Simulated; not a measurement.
TePt: several calculations on one system

Part 1: Relaxation

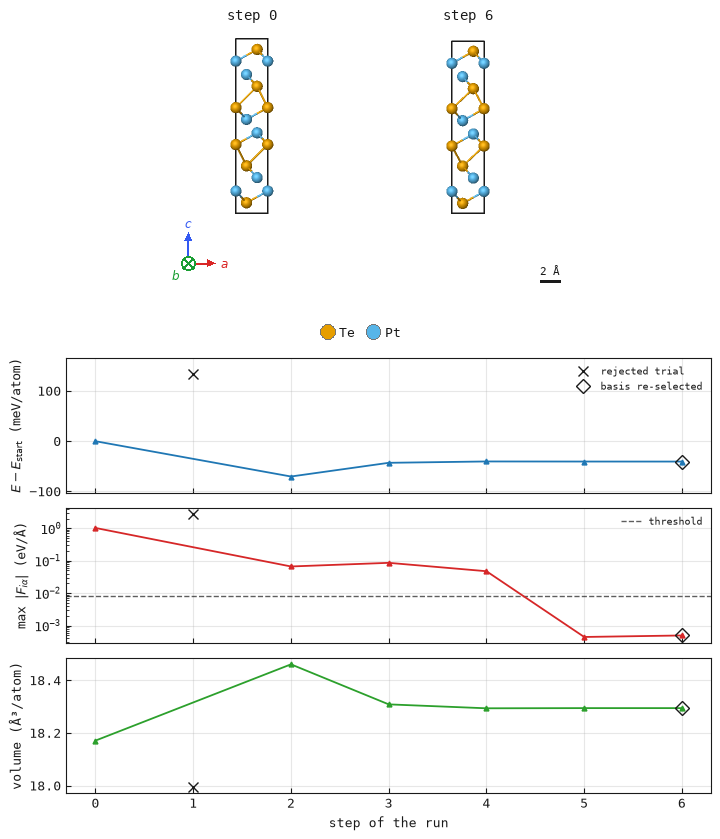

First and last geometry of a relaxation of solid TePt (set up in R-3m), with the history of the run. The picture is a ball-and-stick view of the conventional cell (3 times the calculation's cell), seen along the b axis. Lengths and directions refer to the drawn axes.

Case: relaxed at 30 GPa.

All numbers below come from DFT PBEsol, scalar-relativistic, plane waves, PAW.

Input file:
```yaml
crystal:
  lattice:
    - [1.8777235446, 1.0841041941, 5.9510320523]
    - [-1.8777235446, 1.0841041941, 5.9510320523]
    - [0.0, -2.1682083878, 5.9510320524]
  atoms:
    - { symbol: Te, position: [0.6057355382, 0.6057355382, 0.6057355382] }
    - { symbol: Te, position: [0.3942644618, 0.3942644618, 0.3942644618] }
    - { symbol: Pt, position: [0.8716726719, 0.8716726719, 0.8716726719] }
    - { symbol: Pt, position: [0.1283273281, 0.1283273281, 0.1283273281] }
basis:
  ecutwfc: 420
kpoints:
  mp_grid: { grid: [12, 12, 12] }
hamiltonian:
  xc: pbesol
scf:
  occupations: { method: gaussian, width: 0.1 }
output:
  forces: true
  stress: true
  eigenvalues: true
relax:
  adjacent_minimum: "off"
  f_tol: 0.008
  max_steps: 50
  cell: { stress_tol: 0.08, p_target: 30.0 }
```

Command:
```bash
dft run input.yaml --threads 1 --pin off --max-ram 2560MiB --backend cpu --events-out ev --progress --plain --runs-dir out
```

Question: Read the history and describe the run.

Answer: It converged. The largest moves relative to the cell, 0.046 Å, are those of Te1 and Te2. Te1 goes along +c. Largest moves by element: Te 0.046 Å, Pt 0.007 Å. Cell: a = b 3.755 → 3.796 Å (+1.1 %), c 17.853 → 17.595 Å (−1.4 %). Volume +0.7 %. Some distances before and after: Te1–Te2 3.072 → 3.002 Å, Te1–Pt3 2.480 → 2.511 Å, Pt3–Pt4 2.564 → 2.581 Å. Bond angles that change, for instance: Te1–Te2–Te1 75.4° → 78.4°, Te1–Te2–Pt4 163.9° → 166.1°. The space group stays R-3m (No. 166). After 4 accepted moves (6 points after the start) the energy has fallen by 40.5 meV per atom. With the target pressure of 30 GPa, the enthalpy E + pV changes by −17.4 meV per atom. The largest force component goes from 1 to 0.00049 eV/Å. Pressure: 35.35 GPa at the start and 30.00 GPa at the end. The line search rejected the trial step at point 1 of the run, counted from 0. At 1 point the geometry stayed and the basis and grid were re-selected for the new cell (energy shift of 0.1 meV per atom at most each time). The run took 2.6 min on 1 thread of Arm Neoverse V2 (shared host), peak memory 0.65 GiB.

```csv
step,"E − E(0), meV/atom","largest force component, eV/Å","pressure, GPa","volume, Å³/atom",note
0,0.00,1.0278,35.35,18.171,
1,133.48,2.7502,30.08,17.994,rejected
2,-70.21,0.0665,27.90,18.461,
3,-42.96,0.0861,29.86,18.309,
4,-40.26,0.0475,30.05,18.294,
5,-40.42,0.0004,30.00,18.295,
6,-40.48,0.0005,30.00,18.295,"same geometry, new basis"
```

Part 2: Relaxation

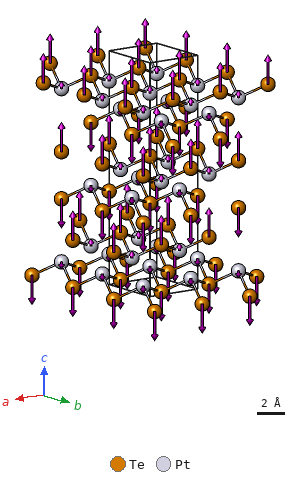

A relaxation of solid TePt (set up in R-3m). The starting structure is drawn; purple arrows show the displacements (the part carried along by the change of the cell is left out), 50 times their true length.

Style: ball-and-stick. Shown: the conventional cell (3 times the calculation's cell), repeated 2 × 2 × 1 with one cell outlined, from a free direction. Lengths and directions refer to the drawn axes.

Case: relaxed at 8 GPa.

Method: DFT PBEsol, scalar-relativistic, plane waves, PAW. Settings: plane-wave cutoff 420 eV; k-point mesh 12 × 12 × 12; occupations gaussian; smearing width 0.1 eV; target pressure 8 GPa; no spin polarisation; cell and atoms relaxed; force threshold 0.008 eV/Å; at most 50 steps.

Which element moves most?

Tellurium: up to 0.049 Å, against 0.013 Å for platinum.

What happened in the run?

Over 4 accepted moves (6 points after the start) the energy falls by 24.2 meV per atom. With the target pressure of 8 GPa, the enthalpy E + pV changes by −13.8 meV per atom. The largest force component goes from 0.74 to 0.0022 eV/Å. The pressure goes from 12.85 to 8.00 GPa. The line search rejected the trial step at point 1 of the run, counted from 0. The SCF was repeated once at an unchanged geometry on a basis and grid sized afresh for the cell, which shifted the energy by 0.1 meV per atom at most. The largest moves relative to the cell, 0.049 Å, are those of Te atoms. By element the largest moves are Te 0.049 Å, Pt 0.013 Å. The drawn cell changes as follows: a = b 3.863 → 3.899 Å (+0.9 %), c 18.987 → 18.822 Å (−0.9 %); the volume changes by +1.0 %. Among the contacts that change: Pt–Te 2.536 → 2.567 Å, Pt–Pt 2.640 → 2.665 Å. The space group stays R-3m (No. 166). The run took 3.5 min on 1 thread of Arm Neoverse V2 (shared host), peak memory 0.69 GiB.

Part 3: Series

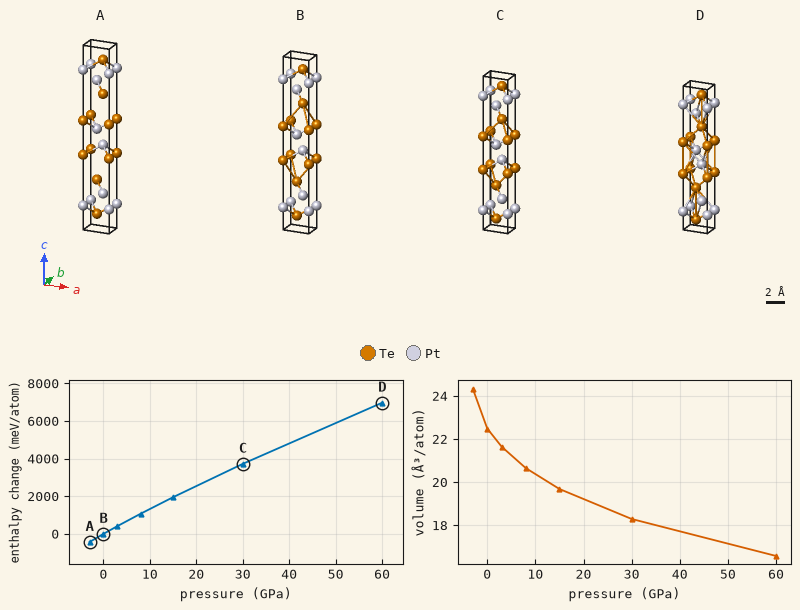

Members of a series of calculations on solid TePt (set up in R-3m), marked on the first curve. The picture is a ball-and-stick view of the conventional cell (3 times the calculation's cell), seen slightly off an axis. Lengths and directions refer to the drawn axes.

These are results of an electronic-structure code, DFT PBEsol, scalar-relativistic, plane waves, PAW, not measurements. Set-up: plane-wave cutoff 420 eV; k-point mesh 12 × 12 × 12; occupations gaussian; smearing width 0.1 eV; no spin polarisation.

Question: How does the crystal respond to pressure?

Answer: The structure is relaxed at several pressures. A (pressure −3.0 GPa): enthalpy change −434 meV/atom, volume 24.33 Å³ per atom. B (pressure 0.0 GPa): enthalpy change 0.0 meV/atom, volume 22.49 Å³ per atom. C (pressure 30.0 GPa): enthalpy change 3725 meV/atom, volume 18.29 Å³ per atom. D (pressure 60.0 GPa): enthalpy change 6976 meV/atom, volume 16.58 Å³ per atom. The rest compares A with D. The drawn cell changes as follows: a = b 3.994 → 3.735 Å (−6.5 %), c 21.137 → 16.468 Å (−22.1 %); the volume changes by −31.9 %. Some distances before and after: Te–Te 3.889 → 2.843 Å, Te–Te 3.913 → 3.637 Å, Pt–Te 3.540 → 3.271 Å. New contacts form: Te–Te (3.89 → 2.84 Å).
